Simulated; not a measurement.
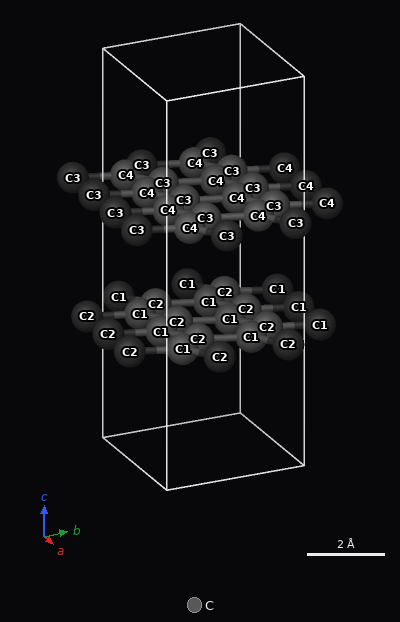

**Figure 1.** The starting structure (ball-and-stick view of the 3 × 2 repeat of the cell, with the vacuum cut short, seen slightly off an axis; neighbours outside the cell are drawn fainter; atoms are numbered from 1 in the order of the input). An atom can appear more than once, as a periodic image.

**Geometry relaxation of C (part 1 of 2)**

- system: C (slab, 4 atoms in the cell)
- method: DFT PBE+D3(BJ), scalar-relativistic, plane waves, PAW, PAW set soft_1, no spin polarisation

The structure derives from an entry of the Crystallography Open Database. The input holds or restrains some coordinates. Figures and captions count atoms from 1; the log counts them from 0 in places.

What the program printed:
```
Engine: dft, x86_64-unknown-linux-gnu
Pseudopotentials: kind: paw
Pseudopotential: C, paw, valence charge 4, recommended cutoff 420 eV (normal), [file]
Functional definition: PBE
  parameter kappa = 0.804
  parameter beta = 0.06672455060314922
  exchange = pbe_x(kappa = kappa, mu = beta*pi^2/3)
  correlation = pbe_c(beta = beta)
Crystal: 4 atoms, lattice volume = 92.137 Å³
Basis set: ecut = 420 eV, 1745 PW (Γ), exchange–correlation on 36×36×240 points (8 copies of the dense FFT grid, shifted against one another)
Bands: 12, of which v1, the nominal top of the filled ones, is band 8 counted from 1 (7 counted from 0)
Symmetry: 1 space group operations
Space group: P1 (ITA 1), of the structure as read, at distance tolerance 4.5e-5 Å
k-points: 113 of 225 (time reversal used)
Non-local potential: C, projectors of the file, l = 0: 2, l = 1: 2, l = 2: 1
PAW form: soft (Blöchl's): semilocal exchange-correlation on the pseudo side does not see the compensation charge
PAW one-centre angular grid: C, 110 points (default); XC on 64 Gauss nodes
Initial density: superposition of atomic densities (neutral atoms: chi_scale 0, normalization atom)
Initial wavefunctions: pseudopotential atomic-orbital guess
Functional: x = pbe(κ = 0.804, μ = 0.2195149727645171), c = pbe(β = 0.06672455060314922)
SCF iter   1: F=—  HF=-1006.449242 eV  |F-HF|=—  |Δ(HF+E_count)|=         —  Δρ=7.90e-2  dr2=5.15e0  ethr=3.10e-3  p=-0.000 e·Å  D=-3.11e-8 V/Å  ΔV_dip=0.00 eV  dr2_dipole=8.69e-9  V_vac-E_F(+/−)=8.28/8.28 eV  ⟨swp⟩=6.3  Hψ=9379  notcnv=0
efield: sawtooth ramp at fractional position 0.8341 (placed from the atoms, in the widest stretch of the axis that holds none; the zero of the levels goes with the place), width 0.0400; the density the first Hamiltonian is built on has a dipole p = -0.000 e·Å; the dipole correction subtracts the counter field D = -3.11e-8 V/Å, which shifts the + side's vacuum level by +0.00 eV against the − side's; the planar-averaged density in the ramp window peaks in size at 3.0e-7 e/Å³
preconditioner: auto → none  [insulator: Δε(μ)=0.276 eV  Ē_g=16.293 eV  σ=0.100 eV  W_gap=0.95  n_scr=10 (ndim 8)  ℏωp=15.5 eV  f_vac=0.573  D(μ)=0.03/eV (n_scr^D=0)  ε∞_Penn≈1.9]
SCF iter   2: F=—  HF=-1004.347124 eV  |F-HF|=—  |Δ(HF+E_count)|=    2.10e0  Δρ=2.86e-2  dr2=4.45e-1  ethr=3.10e-3  p=-0.000 e·Å  D=-9.24e-5 V/Å  ΔV_dip=0.00 eV  dr2_dipole=9.78e-8  V_vac-E_F(+/−)=5.16/5.15 eV  ⟨swp⟩=3.0  Hψ=4016  notcnv=0
SCF iter   3: F=—  HF=-1004.214483 eV  |F-HF|=—  |Δ(HF+E_count)|=   1.33e-1  Δρ=5.53e-3  dr2=1.14e-2  ethr=2.78e-3  p=0.000 e·Å  D=4.33e-4 V/Å  ΔV_dip=-0.01 eV  dr2_dipole=1.81e-6  V_vac-E_F(+/−)=4.29/4.30 eV  ⟨swp⟩=3.1  Hψ=3475  notcnv=0
SCF iter   4: F=—  HF=-1004.219023 eV  |F-HF|=—  |Δ(HF+E_count)|=   4.54e-3  Δρ=1.71e-3  dr2=1.35e-2  ethr=7.12e-5  p=-0.001 e·Å  D=-2.21e-3 V/Å  ΔV_dip=0.04 eV  dr2_dipole=4.75e-5  V_vac-E_F(+/−)=4.15/4.11 eV  ⟨swp⟩=2.8  Hψ=2956  notcnv=0
SCF iter   5: F=—  HF=-1004.215261 eV  |F-HF|=—  |Δ(HF+E_count)|=   3.76e-3  Δρ=1.61e-4  dr2=1.78e-4  ethr=7.12e-5  p=0.001 e·Å  D=2.64e-3 V/Å  ΔV_dip=-0.05 eV  dr2_dipole=6.58e-5  V_vac-E_F(+/−)=4.27/4.32 eV  ⟨swp⟩=2.1  Hψ=2119  notcnv=0
SCF iter   6: F=—  HF=-1004.215287 eV  |F-HF|=—  |Δ(HF+E_count)|=   2.60e-5  Δρ=1.27e-4  dr2=9.22e-5  ethr=1.11e-6  p=-0.001 e·Å  D=-1.90e-3 V/Å  ΔV_dip=0.03 eV  dr2_dipole=3.46e-5  V_vac-E_F(+/−)=4.30/4.27 eV  ⟨swp⟩=2.4  Hψ=2273  notcnv=0
SCF iter   7: F=—  HF=-1004.215271 eV  |F-HF|=—  |Δ(HF+E_count)|=   1.55e-5  Δρ=5.95e-5  dr2=1.19e-5  ethr=5.77e-7  p=-0.000 e·Å  D=-6.60e-4 V/Å  ΔV_dip=0.01 eV  dr2_dipole=4.26e-6  V_vac-E_F(+/−)=4.29/4.28 eV  ⟨swp⟩=1.3  Hψ=1403  notcnv=0
SCF iter   8: F=—  HF=-1004.215270 eV  |F-HF|=—  |Δ(HF+E_count)|=   8.84e-7  Δρ=1.37e-5  dr2=3.80e-7  ethr=7.42e-8  p=-0.000 e·Å  D=-1.21e-4 V/Å  ΔV_dip=0.00 eV  dr2_dipole=1.22e-7  V_vac-E_F(+/−)=4.28/4.28 eV  ⟨swp⟩=2.8  Hψ=1977  notcnv=0
iter 9 did not close the SCF: its close was put off until two iterations running show no level that it waits for move by more than its bar (scf_convergence_deferred on its scf_iter line)
SCF iter   9: F=-1004.215271 eV  HF=-1004.215271 eV  |F-HF|=5.77e-9  |Δ(HF+E_count)|=   4.39e-8  Δρ=3.44e-6  dr2=1.05e-8  ethr=1.41e-9  p=-0.000 e·Å  D=-2.00e-5 V/Å  ΔV_dip=0.00 eV  dr2_dipole=1.37e-9  V_vac-E_F(+/−)=4.28/4.28 eV  ⟨swp⟩=8.7  Hψ=8593  notcnv=0
iter 10 did not close the SCF: its close was put off until two iterations running show no level that it waits for move by more than its bar (scf_convergence_deferred on its scf_iter line)
SCF iter  10: F=-1004.215271 eV  HF=-1004.215271 eV  |F-HF|=3.45e-10  |Δ(HF+E_count)|=  3.39e-10  Δρ=1.10e-6  dr2=8.02e-10  ethr=6.58e-11  p=-0.000 e·Å  D=-2.92e-6 V/Å  ΔV_dip=0.00 eV  dr2_dipole=7.65e-12  V_vac-E_F(+/−)=4.28/4.28 eV  ⟨swp⟩=1.8  Hψ=4392  notcnv=0
SCF iter  11: F=-1004.215271 eV  HF=-1004.215271 eV  |F-HF|=1.89e-11  |Δ(HF+E_count)|=  1.44e-11  Δρ=3.61e-7  dr2=7.94e-11  ethr=5.01e-12  p=0.000 e·Å  D=1.77e-7 V/Å  ΔV_dip=-0.00 eV  dr2_dipole=3.89e-13  V_vac-E_F(+/−)=4.28/4.28 eV  ⟨swp⟩=1.0  Hψ=4020  notcnv=0
SCF 1 converged in 11 iterations: F = -1004.215271 eV  dr2 = 7.94e-11
  greatest PAW one-centre occupation: 0.673 electrons in one spin orbital (limit 2), on the C atom at site 2 (counted from 0), in its partial waves of l = 0
relax step   1: F+E_penalty+E_count = -1004.21527051 eV  Δ(F+E_penalty+E_count) = +0.000e0 eV  max|allowed force component| = 2.040e-2 eV/Å  Δτ_max = 0.0000 Å  (11 SCF iters, dr2 threshold 2.25e-7 eV, accepted)
Initial density: handed on by an earlier stage of this run
Initial wavefunctions: those handed on with the density
iter 1 solved again at ethr=1.33e-3 eV; its pass at ethr=3.10e-3 eV (dr2=2.12e-1 eV) is discarded
SCF iter   1: F=—  HF=-1004.279688 eV  |F-HF|=—  |Δ(HF+E_count)|=         —  Δρ=1.59e-2  dr2=2.10e-1  ethr=1.33e-3  p=-0.000 e·Å  D=-1.05e-6 V/Å  ΔV_dip=0.00 eV  dr2_dipole=6.42e-3  V_vac-E_F(+/−)=4.27/4.27 eV  ⟨swp⟩=1.0  Hψ=8414  notcnv=0
efield: sawtooth ramp at fractional position 0.8341 (handed on by an earlier solve), width 0.0400; the density the first Hamiltonian is built on has a dipole p = -0.000 e·Å; the dipole correction subtracts the counter field D = -1.05e-6 V/Å, which shifts the + side's vacuum level by +0.00 eV against the − side's; the planar-averaged density in the ramp window peaks in size at 7.5e-7 e/Å³
preconditioner: auto → none  [insulator: Δε(μ)=0.294 eV  Ē_g=14.932 eV  σ=0.100 eV  W_gap=0.96  n_scr=10 (ndim 8)  ℏωp=15.5 eV  f_vac=0.589  D(μ)=0.02/eV (n_scr^D=0)  ε∞_Penn≈2.1]
SCF iter   2: F=—  HF=-1004.241002 eV  |F-HF|=—  |Δ(HF+E_count)|=   3.87e-2  Δρ=5.27e-3  dr2=8.07e-2  ethr=1.31e-3  p=-0.040 e·Å  D=-7.94e-2 V/Å  ΔV_dip=1.39 eV  dr2_dipole=2.50e-2  V_vac-E_F(+/−)=5.32/3.93 eV  ⟨swp⟩=3.3  Hψ=4288  notcnv=0
SCF iter   3: F=—  HF=-1004.221200 eV  |F-HF|=—  |Δ(HF+E_count)|=   1.98e-2  Δρ=4.21e-3  dr2=2.50e-2  ethr=5.05e-4  p=0.010 e·Å  D=2.06e-2 V/Å  ΔV_dip=-0.36 eV  dr2_dipole=6.81e-3  V_vac-E_F(+/−)=4.16/4.52 eV  ⟨swp⟩=3.1  Hψ=4264  notcnv=0
SCF iter   4: F=—  HF=-1004.216426 eV  |F-HF|=—  |Δ(HF+E_count)|=   4.77e-3  Δρ=2.29e-3  dr2=4.40e-3  ethr=1.56e-4  p=-0.005 e·Å  D=-1.04e-2 V/Å  ΔV_dip=0.18 eV  dr2_dipole=6.14e-4  V_vac-E_F(+/−)=4.34/4.15 eV  ⟨swp⟩=2.8  Hψ=2714  notcnv=0
SCF iter   5: F=—  HF=-1004.215595 eV  |F-HF|=—  |Δ(HF+E_count)|=   8.31e-4  Δρ=9.82e-4  dr2=4.36e-4  ethr=2.75e-5  p=-0.001 e·Å  D=-1.69e-3 V/Å  ΔV_dip=0.03 eV  dr2_dipole=1.54e-5  V_vac-E_F(+/−)=4.28/4.25 eV  ⟨swp⟩=1.4  Hψ=2077  notcnv=0
SCF iter   6: F=—  HF=-1004.215595 eV  |F-HF|=—  |Δ(HF+E_count)|=   7.42e-7  Δρ=2.52e-4  dr2=2.80e-5  ethr=2.73e-6  p=-0.000 e·Å  D=-6.71e-4 V/Å  ΔV_dip=0.01 eV  dr2_dipole=4.16e-6  V_vac-E_F(+/−)=4.27/4.26 eV  ⟨swp⟩=2.2  Hψ=1891  notcnv=0
SCF iter   7: F=—  HF=-1004.215633 eV  |F-HF|=—  |Δ(HF+E_count)|=   3.81e-5  Δρ=4.08e-5  dr2=1.29e-6  ethr=1.75e-7  p=0.000 e·Å  D=7.79e-5 V/Å  ΔV_dip=-0.00 eV  dr2_dipole=1.28e-7  V_vac-E_F(+/−)=4.27/4.27 eV  ⟨swp⟩=2.2  Hψ=1893  notcnv=0
SCF iter   8: F=—  HF=-1004.215633 eV  |F-HF|=—  |Δ(HF+E_count)|=   1.56e-7  Δρ=1.08e-5  dr2=5.58e-7  ethr=8.06e-9  p=-0.000 e·Å  D=-1.21e-4 V/Å  ΔV_dip=0.00 eV  dr2_dipole=1.85e-7  V_vac-E_F(+/−)=4.27/4.27 eV  ⟨swp⟩=2.5  Hψ=2105  notcnv=0
SCF iter   9: F=—  HF=-1004.215633 eV  |F-HF|=—  |Δ(HF+E_count)|=   7.83e-8  Δρ=4.79e-6  dr2=1.64e-7  ethr=3.49e-9  p=-0.000 e·Å  D=-6.57e-5 V/Å  ΔV_dip=0.00 eV  dr2_dipole=5.57e-8  V_vac-E_F(+/−)=4.27/4.27 eV  ⟨swp⟩=1.0  Hψ=1356  notcnv=0
SCF iter  10: F=-1004.215633 eV  HF=-1004.215633 eV  |F-HF|=1.58e-8  |Δ(HF+E_count)|=   3.20e-8  Δρ=1.66e-6  dr2=1.28e-8  ethr=1.63e-10  p=-0.000 e·Å  D=-1.77e-5 V/Å  ΔV_dip=0.00 eV  dr2_dipole=3.90e-9  V_vac-E_F(+/−)=4.27/4.27 eV  ⟨swp⟩=5.4  Hψ=6102  notcnv=0
SCF 2 converged in 10 iterations: F = -1004.215633 eV  dr2 = 1.28e-8
  greatest PAW one-centre occupation: 0.673 electrons in one spin orbital (limit 2), on the C atom at site 0 (counted from 0), in its partial waves of l = 0
relax step   2: F+E_penalty+E_count = -1004.21563257 eV  Δ(F+E_penalty+E_count) = -3.621e-4 eV  max|allowed force component| = 2.222e-2 eV/Å  Δτ_max = 0.1073 Å  (10 SCF iters, dr2 threshold 2.60e-8 eV, accepted)
SCF iter   1: F=—  HF=-1004.224473 eV  |F-HF|=—  |Δ(HF+E_count)|=         —  Δρ=5.76e-3  dr2=2.76e-2  ethr=1.70e-3  p=-0.000 e·Å  D=-1.67e-5 V/Å  ΔV_dip=0.00 eV  dr2_dipole=7.70e-4  V_vac-E_F(+/−)=4.27/4.27 eV  ⟨swp⟩=3.4  Hψ=5048  notcnv=0
efield: sawtooth ramp at fractional position 0.8341 (handed on by an earlier solve), width 0.0400; the density the first Hamiltonian is built on has a dipole p = -0.000 e·Å; the dipole correction subtracts the counter field D = -1.67e-5 V/Å, which shifts the + side's vacuum level by +0.00 eV against the − side's; the planar-averaged density in the ramp window peaks in size at 1.8e-7 e/Å³
preconditioner: auto → none  [insulator: Δε(μ)=0.323 eV  Ē_g=14.948 eV  σ=0.100 eV  W_gap=0.98  n_scr=10 (ndim 8)  ℏωp=15.5 eV  f_vac=0.593  D(μ)=0.01/eV (n_scr^D=0)  ε∞_Penn≈2.1]
SCF iter   2: F=—  HF=-1004.219291 eV  |F-HF|=—  |Δ(HF+E_count)|=   5.18e-3  Δρ=1.91e-3  dr2=1.34e-2  ethr=1.73e-4  p=0.014 e·Å  D=2.75e-2 V/Å  ΔV_dip=-0.48 eV  dr2_dipole=4.44e-3  V_vac-E_F(+/−)=3.90/4.38 eV  ⟨swp⟩=2.0  Hψ=3255  notcnv=0
SCF iter   3: F=—  HF=-1004.217539 eV  |F-HF|=—  |Δ(HF+E_count)|=   1.75e-3  Δρ=1.73e-3  dr2=7.46e-3  ethr=8.40e-5  p=-0.006 e·Å  D=-1.25e-2 V/Å  ΔV_dip=0.22 eV  dr2_dipole=2.43e-3  V_vac-E_F(+/−)=4.35/4.13 eV  ⟨swp⟩=2.8  Hψ=3065  notcnv=0
SCF iter   4: F=—  HF=-1004.216048 eV  |F-HF|=—  |Δ(HF+E_count)|=   1.49e-3  Δρ=9.96e-4  dr2=7.20e-4  ethr=4.66e-5  p=-0.000 e·Å  D=-3.64e-4 V/Å  ΔV_dip=0.01 eV  dr2_dipole=4.80e-5  V_vac-E_F(+/−)=4.28/4.27 eV  ⟨swp⟩=1.7  Hψ=1524  notcnv=0
SCF iter   5: F=—  HF=-1004.215916 eV  |F-HF|=—  |Δ(HF+E_count)|=   1.32e-4  Δρ=3.90e-4  dr2=6.60e-5  ethr=4.50e-6  p=-0.000 e·Å  D=-3.07e-4 V/Å  ΔV_dip=0.01 eV  dr2_dipole=4.73e-6  V_vac-E_F(+/−)=4.27/4.27 eV  ⟨swp⟩=2.4  Hψ=1894  notcnv=0
SCF iter   6: F=—  HF=-1004.215913 eV  |F-HF|=—  |Δ(HF+E_count)|=   2.83e-6  Δρ=9.69e-5  dr2=2.81e-6  ethr=4.13e-7  p=-0.000 e·Å  D=-1.61e-4 V/Å  ΔV_dip=0.00 eV  dr2_dipole=1.45e-7  V_vac-E_F(+/−)=4.27/4.27 eV  ⟨swp⟩=2.2  Hψ=2080  notcnv=0
SCF iter   7: F=—  HF=-1004.215915 eV  |F-HF|=—  |Δ(HF+E_count)|=   2.14e-6  Δρ=1.28e-5  dr2=7.11e-8  ethr=1.75e-8  p=-0.000 e·Å  D=-3.59e-5 V/Å  ΔV_dip=0.00 eV  dr2_dipole=1.08e-8  V_vac-E_F(+/−)=4.27/4.27 eV  ⟨swp⟩=2.1  Hψ=2132  notcnv=0
iter 8 did not close the SCF: its close was put off until two iterations running show no level that it waits for move by more than its bar (scf_convergence_deferred on its scf_iter line)
SCF iter   8: F=-1004.215915 eV  HF=-1004.215915 eV  |F-HF|=7.50e-12  |Δ(HF+E_count)|=   2.56e-8  Δρ=1.06e-6  dr2=6.67e-10  ethr=1.93e-10  p=-0.000 e·Å  D=-4.06e-7 V/Å  ΔV_dip=0.00 eV  dr2_dipole=4.79e-11  V_vac-E_F(+/−)=4.27/4.27 eV  ⟨swp⟩=8.2  Hψ=7344  notcnv=0
iter 9 did not close the SCF: its close was put off until two iterations running show no level that it waits for move by more than its bar (scf_convergence_deferred on its scf_iter line)
SCF iter   9: F=-1004.215915 eV  HF=-1004.215915 eV  |F-HF|=1.34e-10  |Δ(HF+E_count)|=  3.29e-10  Δρ=4.81e-7  dr2=1.84e-10  ethr=4.17e-12  p=-0.000 e·Å  D=-5.00e-7 V/Å  ΔV_dip=0.00 eV  dr2_dipole=5.70e-13  V_vac-E_F(+/−)=4.27/4.27 eV  ⟨swp⟩=1.4  Hψ=4147  notcnv=0
SCF iter  10: F=-1004.215915 eV  HF=-1004.215915 eV  |F-HF|=2.27e-13  |Δ(HF+E_count)|=  4.40e-11  Δρ=7.02e-8  dr2=4.03e-12  ethr=1.15e-12  p=-0.000 e·Å  D=-3.49e-7 V/Å  ΔV_dip=0.00 eV  dr2_dipole=5.58e-13  V_vac-E_F(+/−)=4.27/4.27 eV  ⟨swp⟩=1.5  Hψ=4107  notcnv=0
SCF 3 converged in 10 iterations: F = -1004.215915 eV  dr2 = 4.03e-12
relax step   3: F+E_penalty+E_count = -1004.21591501 eV  Δ(F+E_penalty+E_count) = -2.824e-4 eV  max|allowed force component| = 1.342e-3 eV/Å  Δτ_max = 0.0385 Å  (10 SCF iters, dr2 threshold 3.09e-8 eV, accepted)
iter 1 solved again at ethr=1.00e-12 eV; its pass at ethr=3.10e-3 eV (dr2=9.17e-11 eV) is discarded
```

Run time: a run of the PBE+D3(BJ) relaxation behind this (4 atoms in its input) took 2.4 min (wall time) on one thread of Arm Neoverse N1, with a peak memory of 0.43 GiB. The command was `dft run input.yaml --threads 1 --pin off --max-ram 3072MiB --backend cpu --events-out ev --progress --plain --runs-dir out`. The host was shared with other jobs. The program was a development build.
